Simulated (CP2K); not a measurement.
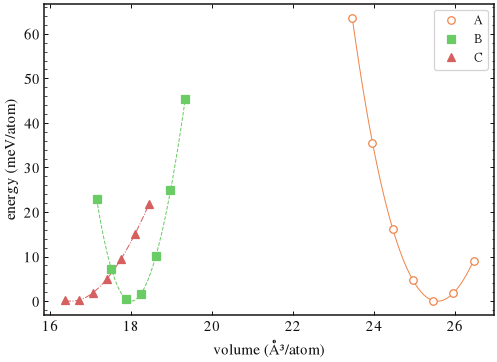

The plot gives the computed energy against volume, with one curve for each compound, for BaH₂, Te₂Mo and WS₂ (all in space group P6_3/mmc (No. 194)). The labels are replaced by letters.

Computed with CP2K 2026.2: DFT in Gaussian orbitals with a plane-wave density, no spin polarisation; energies at scaled volumes of the given cell, shape and fractions fixed, counted from the fit's minimum, third-order Birch-Murnaghan fit. Level: PBEsol.

```csv
setting,value
occupations,Fermi–Dirac
smearing width,0.05 eV
potentials,GTH PBE with UZH TZVP basis
```

Which letter stands for which compound?

A: Te2Mo; B: WS2; C: BaH2.

Caveats: the atomic fractions, and in a volume scan the shape, are frozen while scaling, which makes layered, chain and framework solids too stiff.

Timing: 3 timed runs behind this (PBEsol equation of state; inputs of 6 atoms) needed 1.9 to 3.1 min of wall time each, on 4 threads of Arm Neoverse V1 or Arm Neoverse V2. The hosts were shared with other jobs.
